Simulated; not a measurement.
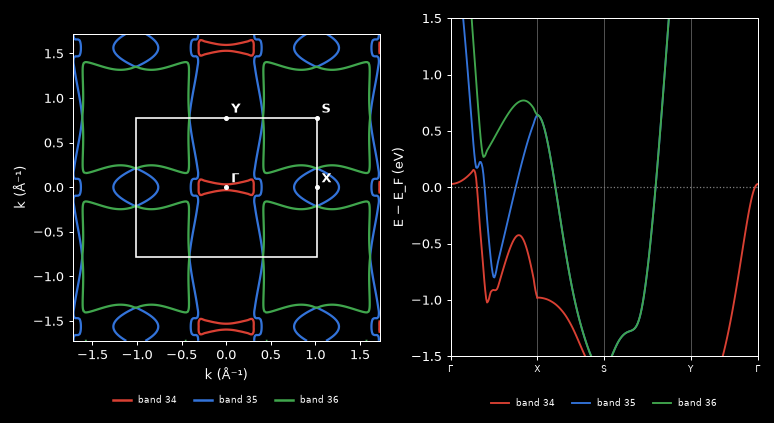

One free-standing CuTe layer cut from the bulk crystal (space group of the slab cell Pmmn): cut through the Fermi surface in the plane of the sheet, and the bands that cross the Fermi level.

Method: DFT PBE, scalar-relativistic, plane waves, PAW; levels and slopes on a dense k mesh at the converged density. No spin polarisation. The levels come from a k mesh of 48×38×1 points. The geometry was not relaxed (largest force 0.7 eV/Å).

### For each band, read its level at the labelled points (eV from the Fermi level).

| band | Γ | X | Y | S |
| --- | --- | --- | --- | --- |
| band 34 | +0.03 | −0.98 | below | below |
| band 35 | above | +0.64 | above | below |
| band 36 | above | +0.64 | above | below |

Negative values are filled states; "above" and "below" lie outside the plotted window.

Spin-orbit coupling is left out; with Te it can split, shift or remove sheets.

Timing: the run behind this (4 atoms in its input) took 5.3 min of wall time on one thread of Arm Neoverse V1, with a peak memory of 1.9 GiB. The host was shared, so the time is rough. The program was a development build.
